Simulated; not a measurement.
Given this structure:

```
Ge
1.0
     2.74031    0.00000    0.00000
     0.00000    5.10679    0.00000
     0.00000    0.00000    2.68819
Ge
2
Cartesian
  1.3702 2.5534 0.0000
  0.0000 0.0000 0.0000
```

**Before looking at a picture, describe the arrangement of atoms.**

The element is germanium. Space group: Cmmm (No. 65). Lattice: base-centred orthorhombic. The cell holds two atoms. Within bonding distance, the neighbour counts come to Ge 8.

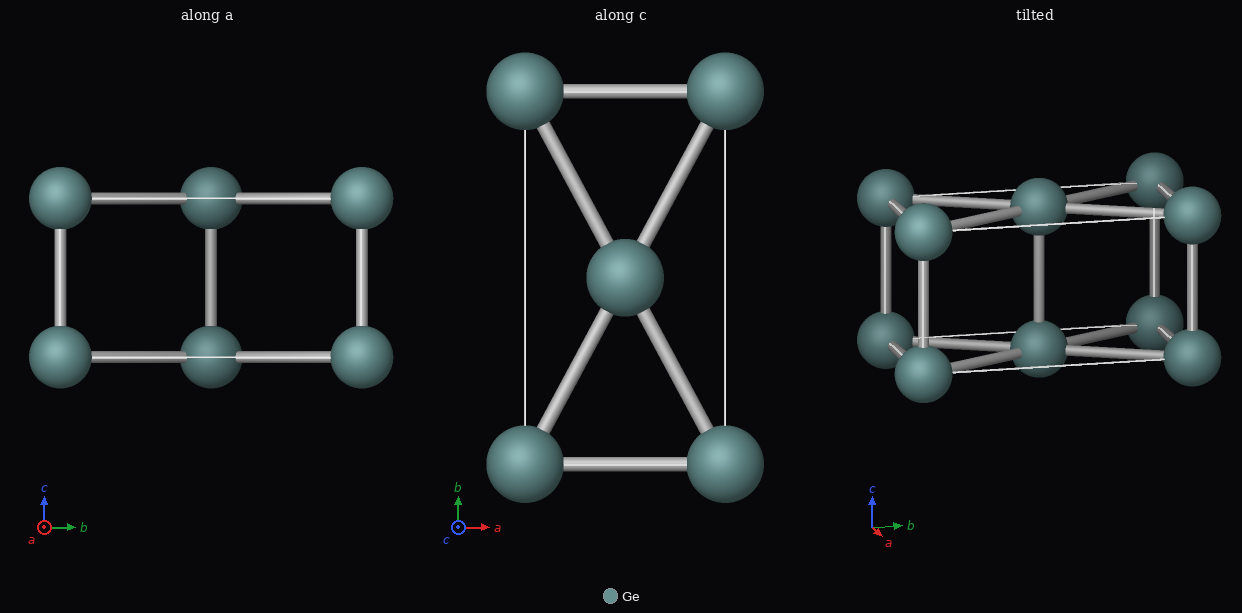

We look at a ball-and-stick model of the crystal along the a axis, along the c axis and slightly off an axis. One conventional unit cell is outlined, and atoms on its boundary appear in each equivalent place. Colours: germanium teal.

The cell started as a structure listed in the Materials Project. The cell was then strained or its atoms displaced on purpose. It was run through an electronic-structure code as a DFT input.

Time and hardware: the PBEsol single point behind this took 3.4 s on one thread (processor not recorded). Launch command: `dft run input.yaml --threads 1 --pin off --max-ram 1331MiB --backend cpu --events-out ev --progress --plain --runs-dir out`. The program was a development build.
